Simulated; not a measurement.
# Geometry relaxation, with input and output: MgO (part 3 of 4)

The same run, continued: MgO (slab, 42 atoms in the cell); DFT PBE, scalar-relativistic, plane waves, PAW, no spin polarisation; cutoff 420 eV, 2×6×1 k-mesh, Gaussian smearing of 0.05 eV. The structure derives from an entry of the Crystallography Open Database. The input holds or restrains some coordinates. It belongs to a series of runs on one base structure; here: stripe over 1.5 of 3 cells, two steps.

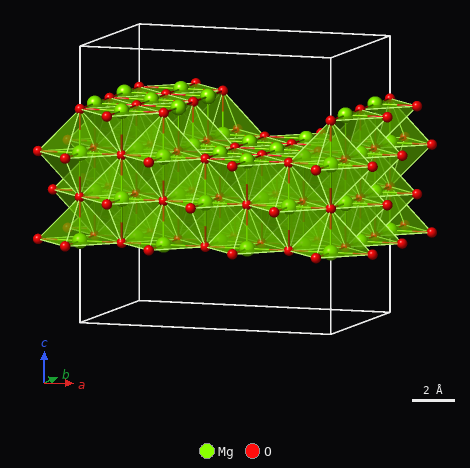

Fig. 1: The geometry at step 1 of the log (polyhedral view of the 1 × 2 repeat of the cell, with the vacuum cut short, seen slightly off an axis; polyhedra are completed across the faces of the cell).

Output, continued
```
  k-point 1: bands = ["-73.0849", "-73.0849", "-72.8700", "-72.8166", "-72.8166", "-72.7889", "-72.7888", "-72.7424", "-72.5315", "-72.5315", "-72.5218", "-72.3837", "-72.3837", "-72.3488", "-72.1978", "-72.1628", "-72.1628", "-72.1264", "-72.0744", "-72.0744", "-72.0490", "-39.9081", "-39.9071", "-39.8586", "-39.8570", "-39.7593", "-39.7591", "-39.7047", "-39.6466", "-39.6465", "-39.6168", "-39.6167", "-39.5933", "-39.5915", "-39.5667", "-39.5415", "-39.5413", "-39.5388", "-39.5383", "-39.5131",
      "-39.5128", "-39.5099", "-39.5092", "-39.4651", "-39.4641", "-39.3606", "-39.3605", "-39.3139", "-39.2743", "-39.2619", "-39.2603", "-39.2602", "-39.2580", "-39.2574", "-39.1795", "-39.1552", "-39.1550", "-39.1449", "-39.1446", "-39.1326", "-39.1324", "-39.0884", "-39.0594", "-38.9688", "-38.9594", "-38.9517", "-38.9346", "-38.9346", "-38.9216", "-38.9199", "-38.9150", "-38.9146", "-38.8962", "-38.8825", "-38.8807", "-38.8719", "-38.8462", "-38.8459", "-38.8366", "-38.8355",
      "-38.8245", "-38.8242", "-38.8110", "-38.7464", "-16.5901", "-16.3095", "-16.2954", "-16.0950", "-15.9482", "-15.8138", "-15.7384", "-15.6620", "-15.6473", "-15.6020", "-15.4716", "-15.4626", "-15.4304", "-15.3582", "-15.3186", "-15.3150", "-15.2402", "-15.1994", "-15.1273", "-14.7443", "-14.7124", "-3.4305", "-3.3827", "-3.3415", "-3.3245", "-3.3142", "-3.2469", "-3.2152", "-3.1606", "-3.1173", "-3.0648", "-3.0465", "-2.9040", "-2.8873", "-2.7714", "-2.6893",
      "-2.4613", "-2.3761", "-2.2878", "-2.1338", "-2.0233", "-1.9265", "-1.8792", "-1.7462", "-1.6726", "-1.6462", "-1.5449", "-1.5049", "-1.4994", "-1.4039", "-1.3299", "-1.2796", "-1.2281", "-1.2209", "-1.1637", "-1.1320", "-1.0721", "-1.0656", "-1.0514", "-0.9554", "-0.8988", "-0.8493", "-0.7299", "-0.7112", "-0.6404", "-0.6229", "-0.5852", "-0.5727", "-0.5436", "-0.4968", "-0.4405", "-0.3894", "-0.3818", "-0.3668", "-0.2568", "-0.2299",
      "-0.1734", "-0.1708", "-0.1145", "-0.0782", "-0.0068", "0.0275", "0.0696", "0.1707", "3.6921", "3.9720", "4.4962", "4.6774", "4.6812", "5.0066", "5.5521", "6.1463", "6.3146", "6.3957", "6.5639", "6.7940", "6.8190", "6.8191", "6.9081", "7.4578", "7.5207", "7.6876", "7.8221", "7.8320", "8.1029", "8.6255", "8.6771", "8.7299", "8.9897", "9.0173", "9.0623", "9.0815", "9.2145", "9.2465", "9.4159", "9.5467",
      "9.5524", "9.7340", "9.8317", "9.8587", "9.9354", "9.9864", "10.0438", "10.1479", "10.2453", "10.3406"]
  k-point 2: bands = ["-73.0849", "-73.0849", "-72.8699", "-72.8166", "-72.8166", "-72.7888", "-72.7888", "-72.7424", "-72.5315", "-72.5315", "-72.5218", "-72.3837", "-72.3837", "-72.3488", "-72.1978", "-72.1628", "-72.1628", "-72.1264", "-72.0744", "-72.0744", "-72.0490", "-39.9082", "-39.9070", "-39.8588", "-39.8569", "-39.7601", "-39.7599", "-39.7046", "-39.6466", "-39.6466", "-39.6168", "-39.6168", "-39.5944", "-39.5933", "-39.5668", "-39.5432", "-39.5419", "-39.5395", "-39.5391", "-39.5137",
      "-39.5127", "-39.5091", "-39.5090", "-39.4647", "-39.4629", "-39.3607", "-39.3606", "-39.3139", "-39.2745", "-39.2632", "-39.2615", "-39.2602", "-39.2590", "-39.2583", "-39.1797", "-39.1551", "-39.1549", "-39.1454", "-39.1444", "-39.1339", "-39.1333", "-39.0889", "-39.0587", "-38.9693", "-38.9606", "-38.9512", "-38.9353", "-38.9351", "-38.9211", "-38.9198", "-38.9147", "-38.9145", "-38.8968", "-38.8823", "-38.8805", "-38.8718", "-38.8471", "-38.8459", "-38.8359", "-38.8355",
      "-38.8243", "-38.8240", "-38.8117", "-38.7462", "-16.3642", "-16.1337", "-16.1305", "-15.9603", "-15.8744", "-15.7528", "-15.7001", "-15.6508", "-15.6286", "-15.6035", "-15.5234", "-15.4534", "-15.4261", "-15.3886", "-15.3804", "-15.3697", "-15.2879", "-15.2492", "-15.1992", "-14.7351", "-14.7257", "-3.7081", "-3.6800", "-3.6416", "-3.6389", "-3.4723", "-3.4635", "-3.3988", "-3.3656", "-3.1936", "-3.1807", "-3.1311", "-3.0529", "-3.0504", "-2.8945", "-2.8509",
      "-2.7582", "-2.6624", "-2.5627", "-2.5536", "-2.1257", "-2.0732", "-1.9611", "-1.8741", "-1.6924", "-1.6198", "-1.5970", "-1.3232", "-1.3176", "-1.2355", "-1.1503", "-1.1157", "-1.0850", "-1.0821", "-1.0418", "-0.9875", "-0.9645", "-0.9550", "-0.9485", "-0.9272", "-0.9166", "-0.8268", "-0.8028", "-0.6532", "-0.6327", "-0.6238", "-0.5685", "-0.5629", "-0.4613", "-0.4520", "-0.4090", "-0.3940", "-0.3698", "-0.3421", "-0.2929", "-0.2721",
      "-0.2654", "-0.1535", "-0.1286", "-0.0638", "-0.0395", "0.0302", "0.1083", "0.1524", "4.4781", "4.5966", "4.9269", "5.2272", "5.2274", "5.5817", "6.3211", "6.5332", "6.5665", "6.7146", "6.8734", "6.8735", "6.9829", "7.2289", "7.3060", "7.4496", "7.6167", "7.7131", "7.8251", "8.0042", "8.1507", "8.2181", "8.2217", "8.4731", "8.4897", "8.7852", "8.8013", "8.9464", "9.0266", "9.1872", "9.2097", "9.3248",
      "9.3428", "9.3561", "9.3752", "9.4725", "9.7050", "9.7860", "9.8236", "9.8500", "9.8881", "10.0394"]
  k-point 7: bands = ["-73.0849", "-73.0849", "-72.8699", "-72.8166", "-72.8166", "-72.7888", "-72.7888", "-72.7424", "-72.5315", "-72.5315", "-72.5218", "-72.3837", "-72.3837", "-72.3488", "-72.1978", "-72.1628", "-72.1628", "-72.1264", "-72.0744", "-72.0744", "-72.0490", "-39.9082", "-39.9070", "-39.8588", "-39.8569", "-39.7606", "-39.7602", "-39.7046", "-39.6466", "-39.6466", "-39.6168", "-39.6168", "-39.5950", "-39.5941", "-39.5668", "-39.5440", "-39.5420", "-39.5403", "-39.5393", "-39.5139",
      "-39.5128", "-39.5089", "-39.5088", "-39.4645", "-39.4624", "-39.3607", "-39.3606", "-39.3140", "-39.2746", "-39.2636", "-39.2621", "-39.2605", "-39.2595", "-39.2586", "-39.1798", "-39.1551", "-39.1549", "-39.1457", "-39.1443", "-39.1346", "-39.1337", "-39.0891", "-39.0584", "-38.9696", "-38.9612", "-38.9510", "-38.9357", "-38.9354", "-38.9209", "-38.9198", "-38.9145", "-38.9144", "-38.8970", "-38.8822", "-38.8805", "-38.8717", "-38.8477", "-38.8457", "-38.8361", "-38.8350",
      "-38.8242", "-38.8239", "-38.8121", "-38.7461", "-16.1250", "-16.0891", "-15.9108", "-15.8811", "-15.8732", "-15.8590", "-15.8125", "-15.6523", "-15.6125", "-15.5146", "-15.4838", "-15.4614", "-15.4312", "-15.4305", "-15.4277", "-15.3962", "-15.3537", "-15.2467", "-15.2416", "-14.7458", "-14.7162", "-3.9526", "-3.9015", "-3.8462", "-3.7717", "-3.4119", "-3.3932", "-3.3087", "-3.2557", "-3.2543", "-3.2272", "-3.2058", "-3.2020", "-3.1686", "-3.1053", "-3.0534",
      "-2.7433", "-2.6813", "-2.6662", "-2.5740", "-2.5732", "-2.3608", "-1.8608", "-1.6672", "-1.5892", "-1.5856", "-1.4736", "-1.4406", "-1.4313", "-1.4292", "-1.2982", "-1.1751", "-1.1311", "-1.1045", "-1.0276", "-1.0166", "-1.0166", "-0.9372", "-0.7800", "-0.7102", "-0.6901", "-0.6881", "-0.6879", "-0.6142", "-0.5454", "-0.5150", "-0.4725", "-0.4471", "-0.4199", "-0.4009", "-0.3768", "-0.3652", "-0.3370", "-0.3341", "-0.3227", "-0.2855",
      "-0.2747", "-0.2712", "-0.2644", "-0.2186", "-0.0789", "0.0238", "0.0718", "0.2114", "5.1106", "5.2196", "5.6510", "5.6512", "5.6530", "5.6535", "6.3439", "6.3721", "6.4621", "6.5341", "6.5421", "6.6885", "7.5039", "7.5379", "7.5989", "7.6794", "7.7776", "7.7820", "7.9923", "8.0160", "8.0250", "8.0759", "8.3292", "8.4903", "8.5594", "8.5650", "8.5800", "8.6869", "8.6990", "8.7077", "8.8547", "8.9301",
      "9.0018", "9.2290", "9.3951", "9.4002", "9.4690", "9.5524", "9.5717", "9.6290", "9.6374", "9.7634"]
--- Relaxed structure (6 steps of the walk, 6 accepted, 0 SCFs on fresh bases) ---
  F+E_penalty+E_count = -52369.03352920 eV   max|allowed force component| = 1.139e-2 eV/Å
  atoms:
    - { symbol: Mg, position: [1.666666804567285e-11, 0.0, 0.081607974] }
    - { symbol: O, position: [0.16666666666666666, 0.0, 0.081607974] }
    - { symbol: Mg, position: [-0.0005062666758765847, 0.5, 0.198585917269293] }
    - { symbol: O, position: [0.16666666666666666, 0.5, 0.2000068009678327] }
    - { symbol: Mg, position: [0.16666666666666666, 0.0, 0.2004077985503092] }
    - { symbol: O, position: [-0.0003952628711467739, 0.0, 0.1991347747817578] }
    - { symbol: Mg, position: [0.16666666666666666, 0.5, 0.081607974] }
    - { symbol: O, position: [1.666666804567285e-11, 0.5, 0.081607974] }
    - { symbol: Mg, position: [0.33333333331666665, 0.0, 0.081607974] }
    - { symbol: O, position: [0.5000000000166667, 0.0, 0.081607974] }
    - { symbol: Mg, position: [0.33383960000920987, 0.5, 0.198585917269293] }
    - { symbol: O, position: [0.49978909922495784, 0.5, 0.19584214701704994] }
    - { symbol: Mg, position: [0.49952561529214967, 0.0, 0.19655715892920145] }
    - { symbol: O, position: [0.3337285962044801, 0.0, 0.1991347747817578] }
    - { symbol: Mg, position: [0.5000000000166667, 0.5, 0.081607974] }
    - { symbol: O, position: [0.33333333331666665, 0.5, 0.081607974] }
    - { symbol: Mg, position: [0.6666666666666667, 0.0, 0.081607974] }
    - { symbol: O, position: [0.8333333333166667, 0.0, 0.081607974] }
    - { symbol: Mg, position: [0.6666666666666667, 0.5, 0.19508981692658312] }
    - { symbol: O, position: [0.8335442341083755, 0.5, 0.19584214701704994] }
    - { symbol: Mg, position: [0.8338077180411839, 0.0, 0.19655715892920145] }
    - { symbol: O, position: [0.6666666666666667, 0.0, 0.19482216805084324] }
    - { symbol: Mg, position: [0.8333333333166667, 0.5, 0.081607974] }
    - { symbol: O, position: [0.6666666666666667, 0.5, 0.081607974] }
    - { symbol: Mg, position: [-0.010701591117432704, 0.0, 0.3215979814127319] }
    - { symbol: O, position: [0.16666666666666666, 0.0, 0.31391260934246523] }
    - { symbol: Mg, position: [0.16666666666666666, 0.5, 0.3138576507870718] }
    - { symbol: O, position: [-0.009332548147539643, 0.5, 0.3196815738840451] }
    - { symbol: Mg, position: [0.34403492445076594, 0.0, 0.3215979814127319] }
    - { symbol: O, position: [0.5063640018774223, 0.0, 0.31086857299084125] }
    - { symbol: Mg, position: [0.5072115991419329, 0.5, 0.3078864998383017] }
    - { symbol: O, position: [0.34266588148087296, 0.5, 0.3196815738840451] }
    - { symbol: Mg, position: [0.6666666666666667, 0.0, 0.3090828179510908] }
    - { symbol: O, position: [0.8269693314559111, 0.0, 0.31086857299084125] }
    - { symbol: Mg, position: [0.8261217341914003, 0.5, 0.3078864998383017] }
    - { symbol: O, position: [0.6666666666666667, 0.5, 0.31170639404970574] }
    - { symbol: Mg, position: [0.013168118040212994, 0.5, 0.43129122935576114] }
    - { symbol: O, position: [0.16666666666666666, 0.5, 0.4294683084637144] }
    - { symbol: Mg, position: [0.16666666666666666, 0.0, 0.4277614194979313] }
    - { symbol: O, position: [0.00823100553437406, 0.0, 0.43505036880871334] }
    - { symbol: Mg, position: [0.32016521529312036, 0.5, 0.43129122935576114] }
    - { symbol: O, position: [0.32510232779895926, 0.0, 0.43505036880871334] }
```

Trajectory as extended XYZ (Å, eV, eV/Å), 6 frames, from step=1 to step=6
```
42
Lattice="12.7611 0.0000 0.0000 0.0000 4.2537 0.0000 0.0000 0.0000 18.3806" Properties=species:S:1:pos:R:3:forces:R:3 step=1 energy=-52368.24338
Mg    0.0000    0.0000    1.5000   -0.0263   0.0000   0.4263
O     2.1269    0.0000    1.5000    0.0000   0.0000  -0.4194
Mg    0.0000    2.1269    3.6269   -0.0886   0.0000  -0.1400
O     2.1269    2.1269    3.6269    0.0000   0.0000   0.1086
Mg    2.1269    0.0000    3.6269    0.0000   0.0000  -0.0084
O     0.0000    0.0000    3.6269    0.0857   0.0000   0.0080
Mg    2.1269    2.1269    1.5000    0.0000   0.0000   0.4014
O     0.0000    2.1269    1.5000    0.0343   0.0000  -0.4193
Mg    4.2537    0.0000    1.5000    0.0263   0.0000   0.4263
O     6.3806    0.0000    1.5000   -0.0342   0.0000  -0.4585
Mg    4.2537    2.1269    3.6269    0.0886   0.0000  -0.1400
O     6.3806    2.1269    3.6269   -0.1037   0.0000  -0.0174
Mg    6.3806    0.0000    3.6269    0.0879   0.0000   0.1001
O     4.2537    0.0000    3.6269   -0.0857   0.0000   0.0080
Mg    6.3806    2.1269    1.5000    0.0269   0.0000   0.4490
O     4.2537    2.1269    1.5000   -0.0343   0.0000  -0.4193
Mg    8.5074    0.0000    1.5000    0.0000   0.0000   0.4747
O    10.6343    0.0000    1.5000    0.0342   0.0000  -0.4585
Mg    8.5074    2.1269    3.6269    0.0000   0.0000   0.0530
O    10.6343    2.1269    3.6269    0.1037   0.0000  -0.0174
Mg   10.6343    0.0000    3.6269   -0.0879   0.0000   0.1001
O     8.5074    0.0000    3.6269    0.0000   0.0000  -0.1237
Mg   10.6343    2.1269    1.5000   -0.0269   0.0000   0.4490
O     8.5074    2.1269    1.5000    0.0000   0.0000  -0.4615
Mg    0.0000    0.0000    5.7537   -0.4562   0.0000   0.5288
O     2.1269    0.0000    5.7537    0.0000   0.0000  -0.2305
Mg    2.1269    2.1269    5.7537    0.0000   0.0000   0.1539
O     0.0000    2.1269    5.7537   -0.5262   0.0000   0.5120
Mg    4.2537    0.0000    5.7537    0.4562   0.0000   0.5288
O     6.3806    0.0000    5.7537    0.3895   0.0000  -0.0626
Mg    6.3806    2.1269    5.7537    0.6022   0.0000  -0.9496
O     4.2537    2.1269    5.7537    0.5262   0.0000   0.5120
Mg    8.5074    0.0000    5.7537    0.0000   0.0000  -0.4223
O    10.6343    0.0000    5.7537   -0.3895   0.0000  -0.0626
Mg   10.6343    2.1269    5.7537   -0.6022   0.0000  -0.9496
O     8.5074    2.1269    5.7537    0.0000   0.0000   0.4372
Mg    0.0000    2.1269    7.8806    1.5096   0.0000  -0.3288
O     2.1269    2.1269    7.8806    0.0000   0.0000   0.2578
Mg    2.1269    0.0000    7.8806    0.0000   0.0000  -0.2680
O     0.0000    0.0000    7.8806    0.4226   0.0000   0.3752
Mg    4.2537    2.1269    7.8806   -1.5096   0.0000  -0.3288
O     4.2537    0.0000    7.8806   -0.4226   0.0000   0.3752
```

Cost: a run of the PBE relaxation behind this (42 atoms in its input) needed 3.5 min of wall time on 4 threads of Intel Xeon Platinum 8488C (Sapphire Rapids), with a peak memory of 4.2 GiB. The command was `dft run input.yaml --threads 4 --pin off --max-ram 11264MiB --backend cpu --events-out ev --progress --plain --runs-dir out`. The host was shared with other jobs. The program was a development build.
